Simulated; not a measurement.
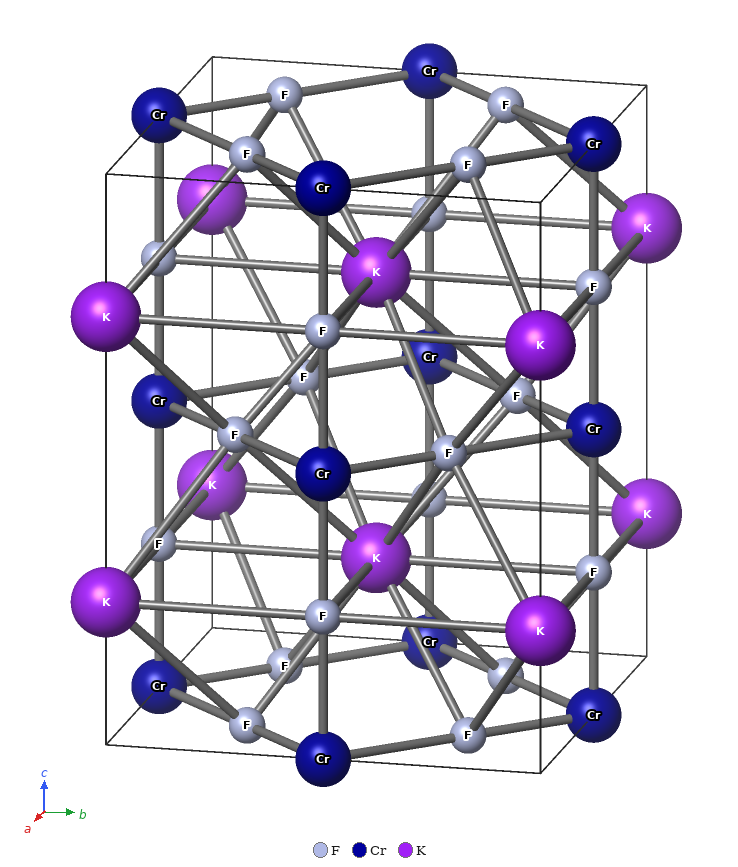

Shown here is a ball-and-stick view of the crystal, taken slightly off an axis. Atoms at the boundary of the conventional unit cell (the box) are drawn once for each face, edge or corner they touch. Cell: a = 6.14 Å, b = 6.14 Å, c = 8.14 Å, α = 90.00°, β = 90.00°, γ = 90.00°.

The model is a structure as deposited in the Crystallography Open Database, scaled to 104.5 % of the listed volume; its atoms and cell weren't optimised. It was run through an electronic-structure code as a DFT input.

### State composition, symmetry and coordination.

The solid is KCrF₃. The structure has I4/mcm (No. 140) symmetry and a body-centred tetragonal lattice. One cell contains 4 K, 4 Cr, 12 F, 20 atoms in all. About every F there are four K and two Cr in a distorted octahedral arrangement (about 3.0 to 3.1 Å to K, 2.0 to 2.3 Å to Cr). The Cr atoms are each bonded to six F in a distorted octahedral arrangement at about 2.0 to 2.3 Å. K is linked to twelve F at about 3.0 to 3.1 Å. The bonds build a three-dimensional framework.

The numbers come from DFT, PAW plane waves, r2SCAN+U, using an energy cutoff of 500 eV, k-points about 0.29 Å⁻¹ apart, Fermi-Dirac smearing of 0.1 eV, U_eff = 5.85 eV on Cr d, collinear spins.

### Which atoms carry magnetic moments in this run, and how do they order?

The state reached is ferromagnetic. Sizes: Cr 3.2 μB; net moment 8.0 μB in the run's cell of 10 atoms.

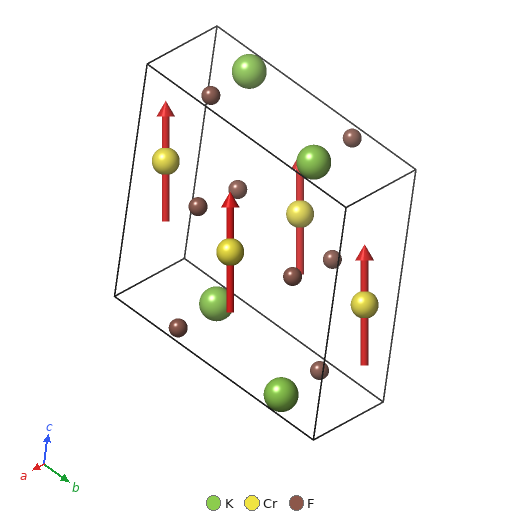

Site moments above 0.25 μB as arrows, small induced ones on non-metal atoms left out (red along the largest or up, blue against, purple across). The run's cell of 10 atoms is drawn, so axes and origin can differ from the first picture.

### What is the band gap, if any?

An insulator at this level, with a gap of 3.76 eV on the k-mesh.

### What charge does Bader's analysis assign to each element?

K +0.91 e; Cr +1.66 e; F -0.85 e.

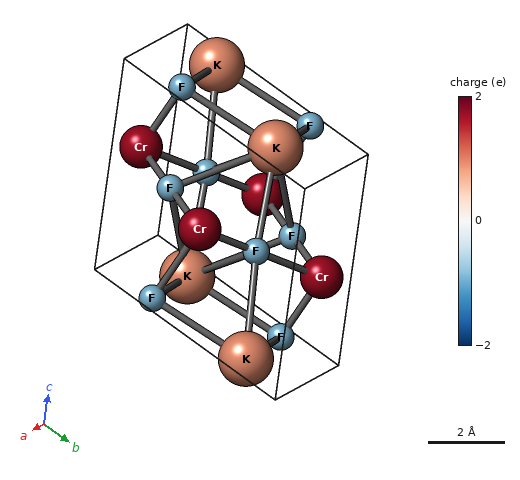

The atoms coloured by those charges. The run's cell of 10 atoms is drawn, so axes and origin can differ from the first picture.

### Do the forces and the stress vanish for this geometry?

No. The largest force is 0.07 eV/Å, on F. The pressure is -1.2 GPa, so the cell would contract.

Run time: the run behind this (10 atoms in its input) took 3.7 min on 2 threads (processor not recorded). The program was a development build.
